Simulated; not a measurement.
# FeNi$_{3}$: elastic-constant calculation (part 2 of 2)

FeNi$_{3}$ (Pm-3m, 4 atoms in the cell); DFT, PBEsol, all-electron LAPW, scalar-relativistic; elastic constants from stresses of strained cells, spin-polarised; 10×10×10 k-mesh, Fermi–Dirac smearing of 0.05 eV, collinear spins. The structure derives from an entry of the Crystallography Open Database.

Output, continued:
```
SCF iter   1: F=—  HF=-158647.194997 eV  |F-HF|=—  |Δ(HF+E_count)|=         —  Δρ=2.10e-4 (↑1.01e-4 ↓2.10e-4)  dr2=3.49e-5  dr2_m=1.41e-6  M=4.720 μB ∫|m|=5.139 μB  β_m=0.30  ethr=5.75e-8  ⟨swp⟩=5.3  Hψ=152317  notcnv=0
preconditioner: auto → Kerker (q_TF=auto, 2.966 Å⁻¹)  [metal: Δε(μ)=0.001 eV  Ē_g=9.027 eV  σ=0.050 eV  W_gap=0.01  n_scr=18 (ndim 8)  ℏωp=35.1 eV  f_vac=0.000  D(μ)=2.83/eV (n_scr^D=26)]
spin=Collinear: Kerker preconditioning applied to the charge; magnetization (m = ρ↑ − ρ↓) channel mixes plain (no charge-response kernel on spin).
SCF iter   2: F=—  HF=-158647.194993 eV  |F-HF|=—  |Δ(HF+E_count)|=   3.90e-6  Δρ=1.66e-4 (↑8.43e-5 ↓1.66e-4)  dr2=2.30e-5  dr2_m=7.80e-7  M=4.720 μB ∫|m|=5.139 μB  β_m=0.65  ethr=4.99e-8  ⟨swp⟩=2.0  Hψ=46899  notcnv=0
SCF iter   3: F=—  HF=-158647.194992 eV  |F-HF|=—  |Δ(HF+E_count)|=   1.36e-6  Δρ=8.05e-5 (↑3.58e-5 ↓8.05e-5)  dr2=8.05e-6  dr2_m=2.73e-7  M=4.720 μB ∫|m|=5.138 μB  β_m=0.55  ethr=3.29e-8  ⟨swp⟩=2.0  Hψ=46906  notcnv=0
SCF iter   4: F=—  HF=-158647.194993 eV  |F-HF|=—  |Δ(HF+E_count)|=   1.13e-6  Δρ=9.97e-5 (↑3.75e-5 ↓9.97e-5)  dr2=1.25e-5  dr2_m=4.67e-7  M=4.720 μB ∫|m|=5.139 μB  β_m=0.38  ethr=1.15e-8  ⟨swp⟩=2.0  Hψ=46899  notcnv=0
SCF iter   5: F=—  HF=-158647.194990 eV  |F-HF|=—  |Δ(HF+E_count)|=   2.80e-6  Δρ=2.80e-5 (↑1.71e-5 ↓2.80e-5)  dr2=1.07e-6  dr2_m=2.88e-8  M=4.720 μB ∫|m|=5.139 μB  β_m=0.39  ethr=1.15e-8  ⟨swp⟩=2.0  Hψ=46899  notcnv=0
SCF iter   6: F=—  HF=-158647.194990 eV  |F-HF|=—  |Δ(HF+E_count)|=   4.05e-8  Δρ=3.30e-5 (↑1.14e-5 ↓3.30e-5)  dr2=1.25e-6  dr2_m=7.10e-8  M=4.720 μB ∫|m|=5.139 μB  β_m=0.29  ethr=1.52e-9  ⟨swp⟩=2.0  Hψ=46899  notcnv=0
iter 7 solved again at ethr=5.38e-11 eV; its pass at ethr=1.52e-9 eV (dr2=3.76e-8 eV) is discarded
SCF iter   7: F=—  HF=-158647.194990 eV  |F-HF|=—  |Δ(HF+E_count)|=   2.10e-7  Δρ=6.79e-6 (↑6.79e-6 ↓4.24e-6)  dr2=3.76e-8  dr2_m=1.64e-9  M=4.720 μB ∫|m|=5.139 μB  β_m=0.29  ethr=5.38e-11  ⟨swp⟩=2.0  Hψ=80406  notcnv=0
SCF iter   8: F=—  HF=-158647.194990 eV  |F-HF|=—  |Δ(HF+E_count)|=   2.27e-9  Δρ=2.67e-6 (↑2.67e-6 ↓1.30e-6)  dr2=4.17e-9  dr2_m=5.07e-10  M=4.720 μB ∫|m|=5.139 μB  β_m=0.65  ethr=5.37e-11  ⟨swp⟩=2.0  Hψ=46899  notcnv=0
SCF iter   9: F=—  HF=-158647.194990 eV  |F-HF|=—  |Δ(HF+E_count)|=   1.92e-9  Δρ=8.49e-7 (↑8.49e-7 ↓4.68e-7)  dr2=3.52e-10  dr2_m=7.58e-11  M=4.720 μB ∫|m|=5.139 μB  β_m=0.82  ethr=5.95e-12  ⟨swp⟩=2.0  Hψ=46899  notcnv=0
SCF iter  10: F=—  HF=-158647.194990 eV  |F-HF|=—  |Δ(HF+E_count)|=  3.20e-10  Δρ=8.46e-8 (↑5.68e-8 ↓8.46e-8)  dr2=5.68e-12  dr2_m=3.79e-13  M=4.720 μB ∫|m|=5.139 μB  β_m=0.75  ethr=2.43e-12 (applied; sched 1.00e-12)  ⟨swp⟩=2.0  Hψ=46899  notcnv=0
SCF iter  11: F=—  HF=-158647.194990 eV  |F-HF|=—  |Δ(HF+E_count)|=  8.73e-11  Δρ=3.66e-8 (↑2.26e-8 ↓3.66e-8)  dr2=7.76e-13  dr2_m=6.27e-14  M=4.720 μB ∫|m|=5.139 μB  β_m=0.87  ethr=2.43e-12 (applied; sched 1.00e-12)  ⟨swp⟩=2.0  Hψ=46899  notcnv=0
SCF iter  12: F=—  HF=-158647.194990 eV  |F-HF|=—  |Δ(HF+E_count)|=  2.62e-10  Δρ=6.43e-9 (↑3.70e-9 ↓6.43e-9)  dr2=3.41e-14  dr2_m=1.89e-15  M=4.720 μB ∫|m|=5.139 μB  β_m=0.87  ethr=2.43e-12 (applied; sched 1.00e-12)  ⟨swp⟩=2.0  Hψ=46899  notcnv=0
SCF iter  13: F=—  HF=-158647.194990 eV  |F-HF|=—  |Δ(HF+E_count)|=  8.73e-11  Δρ=7.02e-9 (↑2.26e-9 ↓7.02e-9)  dr2=6.08e-14  dr2_m=2.70e-15  M=4.720 μB ∫|m|=5.139 μB  β_m=0.63  ethr=2.43e-12 (applied; sched 1.00e-12)  ⟨swp⟩=2.0  Hψ=46899  notcnv=0
SCF iter  14: F=-158647.194990 eV  HF=-158647.194990 eV  |F-HF|=2.91e-11  |Δ(HF+E_count)|=  2.04e-10  Δρ=2.83e-9 (↑1.39e-9 ↓2.83e-9)  dr2=8.56e-15  dr2_m=4.01e-16  M=4.720 μB ∫|m|=5.139 μB  ethr=2.43e-12 (applied; sched 1.00e-12)  ⟨swp⟩=2.0  Hψ=46899  notcnv=0
SCF 5 converged in 14 iterations: F = -158647.194990 eV  dr2 = 8.56e-15
iter 1 solved again at ethr=5.48e-8 eV; its pass at ethr=1.00e-1 eV (dr2=3.84e-5 eV) is discarded
SCF iter   1: F=—  HF=-158647.194997 eV  |F-HF|=—  |Δ(HF+E_count)|=         —  Δρ=2.10e-4 (↑1.01e-4 ↓2.10e-4)  dr2=3.49e-5  dr2_m=1.41e-6  M=4.720 μB ∫|m|=5.139 μB  β_m=0.30  ethr=5.48e-8  ⟨swp⟩=5.3  Hψ=152419  notcnv=0
spin=Collinear: Kerker preconditioning applied to the charge; magnetization (m = ρ↑ − ρ↓) channel mixes plain (no charge-response kernel on spin).
SCF iter   2: F=—  HF=-158647.194993 eV  |F-HF|=—  |Δ(HF+E_count)|=   3.90e-6  Δρ=1.66e-4 (↑8.43e-5 ↓1.66e-4)  dr2=2.30e-5  dr2_m=7.80e-7  M=4.720 μB ∫|m|=5.139 μB  β_m=0.65  ethr=4.99e-8  ⟨swp⟩=2.0  Hψ=46899  notcnv=0
SCF iter   3: F=—  HF=-158647.194992 eV  |F-HF|=—  |Δ(HF+E_count)|=   1.36e-6  Δρ=8.05e-5 (↑3.58e-5 ↓8.05e-5)  dr2=8.05e-6  dr2_m=2.73e-7  M=4.720 μB ∫|m|=5.138 μB  β_m=0.55  ethr=3.29e-8  ⟨swp⟩=2.0  Hψ=46906  notcnv=0
SCF iter   4: F=—  HF=-158647.194993 eV  |F-HF|=—  |Δ(HF+E_count)|=   1.13e-6  Δρ=9.96e-5 (↑3.75e-5 ↓9.96e-5)  dr2=1.24e-5  dr2_m=4.66e-7  M=4.720 μB ∫|m|=5.139 μB  β_m=0.38  ethr=1.15e-8  ⟨swp⟩=2.0  Hψ=46899  notcnv=0
SCF iter   5: F=—  HF=-158647.194990 eV  |F-HF|=—  |Δ(HF+E_count)|=   2.80e-6  Δρ=2.80e-5 (↑1.71e-5 ↓2.80e-5)  dr2=1.07e-6  dr2_m=2.88e-8  M=4.720 μB ∫|m|=5.139 μB  β_m=0.39  ethr=1.15e-8  ⟨swp⟩=2.0  Hψ=46899  notcnv=0
SCF iter   6: F=—  HF=-158647.194990 eV  |F-HF|=—  |Δ(HF+E_count)|=   4.00e-8  Δρ=3.31e-5 (↑1.14e-5 ↓3.31e-5)  dr2=1.26e-6  dr2_m=7.14e-8  M=4.720 μB ∫|m|=5.139 μB  β_m=0.29  ethr=1.53e-9  ⟨swp⟩=2.0  Hψ=46899  notcnv=0
iter 7 solved again at ethr=5.34e-11 eV; its pass at ethr=1.53e-9 eV (dr2=3.74e-8 eV) is discarded
SCF iter   7: F=—  HF=-158647.194990 eV  |F-HF|=—  |Δ(HF+E_count)|=   2.12e-7  Δρ=6.78e-6 (↑6.78e-6 ↓4.23e-6)  dr2=3.74e-8  dr2_m=1.64e-9  M=4.720 μB ∫|m|=5.139 μB  β_m=0.29  ethr=5.34e-11  ⟨swp⟩=2.0  Hψ=80406  notcnv=0
SCF iter   8: F=—  HF=-158647.194990 eV  |F-HF|=—  |Δ(HF+E_count)|=   2.47e-9  Δρ=2.67e-6 (↑2.67e-6 ↓1.30e-6)  dr2=4.14e-9  dr2_m=5.06e-10  M=4.720 μB ∫|m|=5.139 μB  β_m=0.65  ethr=5.34e-11  ⟨swp⟩=2.0  Hψ=46899  notcnv=0
SCF iter   9: F=—  HF=-158647.194990 eV  |F-HF|=—  |Δ(HF+E_count)|=   1.95e-9  Δρ=8.49e-7 (↑8.49e-7 ↓4.68e-7)  dr2=3.51e-10  dr2_m=7.58e-11  M=4.720 μB ∫|m|=5.139 μB  β_m=0.82  ethr=5.92e-12  ⟨swp⟩=2.0  Hψ=46899  notcnv=0
SCF iter  10: F=—  HF=-158647.194990 eV  |F-HF|=—  |Δ(HF+E_count)|=  4.95e-10  Δρ=8.46e-8 (↑5.68e-8 ↓8.46e-8)  dr2=5.67e-12  dr2_m=3.76e-13  M=4.720 μB ∫|m|=5.139 μB  β_m=0.75  ethr=2.43e-12 (applied; sched 1.00e-12)  ⟨swp⟩=2.0  Hψ=46899  notcnv=0
SCF iter  11: F=—  HF=-158647.194990 eV  |F-HF|=—  |Δ(HF+E_count)|=  1.46e-10  Δρ=3.65e-8 (↑2.26e-8 ↓3.65e-8)  dr2=7.72e-13  dr2_m=6.14e-14  M=4.720 μB ∫|m|=5.139 μB  β_m=0.87  ethr=2.43e-12 (applied; sched 1.00e-12)  ⟨swp⟩=2.0  Hψ=46899  notcnv=0
SCF iter  12: F=—  HF=-158647.194990 eV  |F-HF|=—  |Δ(HF+E_count)|=  1.75e-10  Δρ=6.14e-9 (↑3.72e-9 ↓6.14e-9)  dr2=3.07e-14  dr2_m=1.64e-15  M=4.720 μB ∫|m|=5.139 μB  β_m=0.87  ethr=2.43e-12 (applied; sched 1.00e-12)  ⟨swp⟩=2.0  Hψ=46899  notcnv=0
SCF iter  13: F=—  HF=-158647.194990 eV  |F-HF|=—  |Δ(HF+E_count)|=  8.73e-11  Δρ=6.82e-9 (↑2.27e-9 ↓6.82e-9)  dr2=5.82e-14  dr2_m=2.48e-15  M=4.720 μB ∫|m|=5.139 μB  β_m=0.63  ethr=2.43e-12 (applied; sched 1.00e-12)  ⟨swp⟩=2.0  Hψ=46899  notcnv=0
SCF iter  14: F=-158647.194990 eV  HF=-158647.194990 eV  |F-HF|=8.73e-11  |Δ(HF+E_count)|=  5.82e-11  Δρ=2.35e-9 (↑1.29e-9 ↓2.35e-9)  dr2=5.75e-15  dr2_m=2.71e-16  M=4.720 μB ∫|m|=5.139 μB  ethr=2.43e-12 (applied; sched 1.00e-12)  ⟨swp⟩=2.0  Hψ=46899  notcnv=0
SCF 6 converged in 14 iterations: F = -158647.194990 eV  dr2 = 5.75e-15
SCF converged after 9 iterations
Magnetization: 4.7201 μB (37.3601 up, 32.6399 down)
Absolute magnetization: 5.1386 μB (∫|ρ↑−ρ↓|)
Spin contamination: 0.0890 ħ² per cell (⟨S²⟩ above its minimum at these occupations)
Per-site moments (μB) at R_I (Å): [(2.8648514667914675, 1.1962174012242948), (0.6561547526182583, 1.1962174012242948), (0.6561547526182583, 1.1962174012242948), (0.6561547526182583, 1.1962174012242948)]
Free energy (F): -158647.195488 eV
Harris-Foulkes:  -158647.195488 eV  (|F-HF|=5.82e-11)
Internal energy: -158647.172250 eV  (E = F + TS)
E sigma→0 (E₀):  -158647.183869 eV
Entropy (-TS):   -0.023238 eV (-5.809 meV/atom)
Fermi energy:    19.327958 eV
--- Per-component energies (eV) ---
  E_band       = -1008.447093
  E_kinetic    = 161092.625012
  E_xc         = -6577.630397
  E_electrostatic = -313162.166865  (all electrons and nuclei)
  E_smearing   = -0.023238  (= −TS)
  E_closure    = 0.000000  (closes the sum)
  E_atoms      = -158613.735777  (free atoms, spherical and without spin; not in F)
  Σ components = -158647.195488   (vs F -158647.195488, Δ=0.00e0)
  Basis errors (estimates in eV, not in F): energy 2.4e-4 per atom: plane waves 2.1e-4 (1.1e-4 summed), levels above the bands 6.3e-104, relativity 5.4e-9, radial functions 3.3e-5, core shells 1.4e-8; eigenvalues (radial functions only) 2.8e-7; not estimated: angular momenta, meshes, grids; target (lapw.basis_error) 1.0e-3; muffin-tin radii Fe 1.196 Å, Ni 1.196 Å
--- Forces (eV/Å), atoms counted from 1 ---
  atom   1  Fe     0.00000000    -0.00000000     0.00000000
  atom   2  Ni    -0.00000000    -0.00000000    -0.00000000
  atom   3  Ni     0.00000000     0.00000000    -0.00000000
  atom   4  Ni     0.00000000    -0.00000000    -0.00000000
  max |Σ_I F_I| component: 1.09e-29 eV/Å
--- Stress (GPa, compression-positive) ---
       -0.009995       0.000000       0.000000
        0.000000      -0.009995       0.000000
        0.000000       0.000000      -0.009995
  P = ⅓ Tr σ = -0.0100 GPa (-0.100 kbar)
--- Band table (eV; the first three rows and the last of 112) ---
  k-point 0 ↑: bands = ["-84.2128", "-84.1745", "-84.1745", "-69.4842", "-44.8018", "-44.8018", "-44.8018", "-44.7196", "-44.7196", "-44.7196", "-44.6283", "-44.6283", "-44.6283", "-35.6512", "-35.6512", "-35.6512", "9.7791", "13.7207", "13.7207", "14.3474", "14.5021", "14.5021", "14.5021", "16.5153", "16.5153", "16.5153", "17.6643", "17.6643", "18.5245", "18.5245", "18.5301", "18.7076", "18.7076", "18.7076", "18.7282", "18.7282", "18.7282", "21.4593", "21.4593", "21.4593", "28.5357", "28.5357", "28.9514", "33.6936", "33.6936"]
  k-point 1 ↑: bands = ["-84.2120", "-84.1753", "-84.1745", "-69.4842", "-44.7995", "-44.7995", "-44.7982", "-44.7202", "-44.7202", "-44.7197", "-44.6322", "-44.6299", "-44.6299", "-35.6519", "-35.6513", "-35.6513", "9.9134", "13.7643", "13.7875", "14.3986", "14.5448", "14.5509", "14.5509", "16.4633", "16.5538", "16.5538", "17.6123", "17.6809", "18.3830", "18.3830", "18.4605", "18.4693", "18.5078", "18.6458", "18.6458", "18.7077", "18.7283", "20.8092", "21.9024", "21.9024", "28.5632", "28.7866", "29.5864", "33.2117", "33.2117"]
  k-point 2 ↑: bands = ["-84.2096", "-84.1777", "-84.1745", "-69.4842", "-44.7931", "-44.7931", "-44.7878", "-44.7221", "-44.7221", "-44.7202", "-44.6432", "-44.6343", "-44.6343", "-35.6537", "-35.6515", "-35.6515", "10.3101", "13.8498", "13.9733", "14.5512", "14.6692", "14.6975", "14.6975", "16.3147", "16.6659", "16.6659", "17.4634", "17.7168", "17.7168", "17.7278", "18.2768", "18.3045", "18.4416", "18.4416", "18.4549", "18.7080", "18.7286", "19.4636", "22.8986", "22.8986", "28.6511", "28.8893", "31.5577", "31.8070", "31.8070"]
  k-point 55 ↓: bands = ["-83.3238", "-83.3238", "-83.3238", "-66.2192", "-44.0043", "-43.9638", "-43.9638", "-43.9638", "-43.8174", "-43.8174", "-43.8174", "-43.7886", "-43.7886", "-32.4702", "-32.4702", "-32.4702", "14.5464", "14.5464", "14.5464", "14.6949", "17.3050", "17.3050", "17.3050", "17.5140", "17.5140", "17.5140", "17.7954", "17.7954", "18.6224", "18.7191", "18.7191", "18.7191", "19.3882", "19.3882", "19.3882", "20.1827", "20.1827", "20.1827", "20.4916", "20.4916", "25.8964", "25.8964", "25.8964", "26.3853", "40.7499"]
--- Elastic constants: 2 strain directions × 2 members + reference (group order 48) ---
  dense FFT box of the reference and of every strained cell: 24×24×24
  strains applied: 11, 23; error gains: componentwise 1.00 (the most a stress slope's error grows in a printed constant), spectral 1.73 (1 for all six strains in a standard setting)
  C = ∂σ_k/∂η_j (tension-positive GPa; Voigt order 11 22 33 23 13 12):
       322.678    177.410    177.410     -0.000     -0.000     -0.000
       177.410    322.678    177.410     -0.000     -0.000     -0.000
       177.410    177.410    322.678     -0.000     -0.000     -0.000
         0.000      0.000      0.000    150.364     -0.000     -0.000
         0.000      0.000     -0.000     -0.000    150.364      0.000
        -0.000     -0.000      0.000      0.000      0.000    150.364
  reference stress σ⁰ (GPa):      0.010      0.010      0.010      0.000      0.000      0.000
  no Pulay correction (none for the plane-wave cutoff is built on LAPW): the batch's stresses and constants are at fixed plane waves
  C* (energy form; C + prestress term) asymmetry max|C*_kj − C*_jk| = 2.842e-14 GPa — a small one proves nothing (zero by symmetry where the batch's group is 432, −43m or m−3m); a large one is finite-difference/SCF noise where every solve meets its electron count
  moduli (Voigt/Reuss/Hill, GPa): K = 225.83/225.83/225.83   G = 119.27/105.29/112.28   E = 288.96   ν = 0.287
  mechanically stable: yes (min eigenvalue of sym C = 145.27 GPa)
  where every solve meets its electron count the energy-path curvature estimates C_jj along a normal strain and C_jj − ¼(σ⁰_aa + σ⁰_bb) along a shear (ab), closely only under elastic.basis: deformed
  strain η (Voigt 11):  stress-route row diagonal C_11 = 322.68 GPa, energy-path curvature d²(F+E_count)/dδ²/Ω₀ = 322.79 GPa
         δ    σ_11 (GPa)             F (eV)   n_scf  n_hpsi   n_pw
    -5.000e-3      -1.6268     -158647.1944220      16  601020    624   relax 0 steps, max|allowed force component| 1.38e-30 eV/Å
     5.000e-3       1.6000     -158647.1944161      17  632402    624   relax 0 steps, max|allowed force component| 5.92e-31 eV/Å
  strain η (Voigt 23):  stress-route row diagonal C_44 = 150.36 GPa, energy-path curvature d²(F+E_count)/dδ²/Ω₀ = 150.36 GPa
         δ    σ_23 (GPa)             F (eV)   n_scf  n_hpsi   n_pw
    -5.000e-3      -0.7518     -158647.1949899      14  799384    624   relax 0 steps, max|allowed force component| 2.76e-30 eV/Å
     5.000e-3       0.7518     -158647.1949899      14  799484    624   relax 0 steps, max|allowed force component| 1.18e-30 eV/Å
```

File elastic.tsv:
```
# convention: tension-positive GPa; Voigt order 11 22 33 23 13 12; engineering shear strains; stresses and constants hold the Pulay correction, whose part of sigma0, of c and of each member's stress the lines and columns named pulay_correction_..._gpa give (of
# sigma0_gpa = 9.9950362057e-3 9.9950362057e-3 9.9950362057e-3 0.0000000000e0 0.0000000000e0 0.0000000000e0
# pulay_correction_withheld = augmented_plane_waves
# c_energy_asymmetry_gpa = 2.8421709430e-14
# group_order = 48
# error_gain_componentwise = 1.0000000000e0	error_gain_spectral = 1.7320508076e0
# k_voigt_gpa = 2.2583274989e2	k_reuss_gpa = 2.2583274989e2	k_hill_gpa = 2.2583274989e2
# g_voigt_gpa = 1.1927159177e2	g_reuss_gpa = 1.0529181961e2	g_hill_gpa = 1.1228170569e2
# youngs_gpa = 2.8895640574e2	poisson = 2.8674748910e-1
# min_eigenvalue_gpa = 1.4526743953e2	stable = true
# k	c_k1_gpa	c_k2_gpa	c_k3_gpa	c_k4_gpa	c_k5_gpa	c_k6_gpa	c_energy_k1_gpa	c_energy_k2_gpa	c_energy_k3_gpa	c_energy_k4_gpa	c_energy_k5_gpa	c_energy_k6_gpa	pulay_correction_c_k1_gpa	pulay_correction_c_k2_gpa	pulay_correction_c_k3_gpa	pulay_correction_c_k4_gpa	pu
```

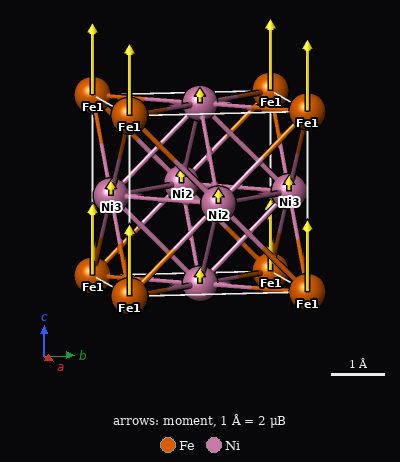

Magnetic moments of the sites as yellow arrows (ball-and-stick view of the cell of the calculation, seen slightly off an axis; atoms are numbered from 1 in the order of the input); small moments hardly show. The run is collinear, so the axis drawn is arbitrary. Site moments: Fe1 (2.86 μB); all 3 Ni atoms (0.66 μB). They are counted near the atoms and needn't add up to the moment of the cell.

This output came from the following input.

The input:
```yaml
crystal:
  lattice:
    - [3.4880554589, 0.0, 0.0]
    - [0.0, 3.4880554589, 0.0]
    - [0.0, 0.0, 3.4880554589]
  atoms:
    - { symbol: Fe, position: [0.0, 0.0, 0.0], spin: 2.8 }
    - { symbol: Ni, position: [0.0, 0.5, 0.5], spin: 0.7 }
    - { symbol: Ni, position: [0.5, 0.0, 0.5], spin: 0.7 }
    - { symbol: Ni, position: [0.5, 0.5, 0.0], spin: 0.7 }
magnetization:
  spin_polarized: true
kpoints:
  mp_grid: { grid: [10, 10, 10] }
scf:
  occupations: { method: fermi_dirac, width: 0.05 }
hamiltonian:
  xc: pbesol
  pseudopotentials: { kind: all_electron, lapw: { basis_error: 0.001 } }
elastic:
  mode: relaxed_ion
  stencil: two_point
  amplitude: 0.005
```

Launch command:
```bash
dft run input.yaml --threads 2 --pin off --max-ram 8192MiB --backend cpu --events-out ev --progress --plain --runs-dir out
```

Summary:

| quantity | value |
| --- | --- |
| outcome | converged |
| space group (tolerance 0.01 Å) | Pm-3m (221) |
| electrons in bands | 70 |
| free energy | −158647.1955 eV |
| Fermi energy | 19.328 eV |
| net moment of the cell | 4.72 μB |
| integrated absolute moment | 5.14 μB |
| pressure | −0.01 GPa |
| largest force (length of the vector) | under 0.001 eV/Å |
| hardware | 2 threads of Arm Neoverse V2, 240 GiB of memory available, shared host |
| wall time | 16 min (CPU time 32 min) |
| peak memory | 2.4 GiB |
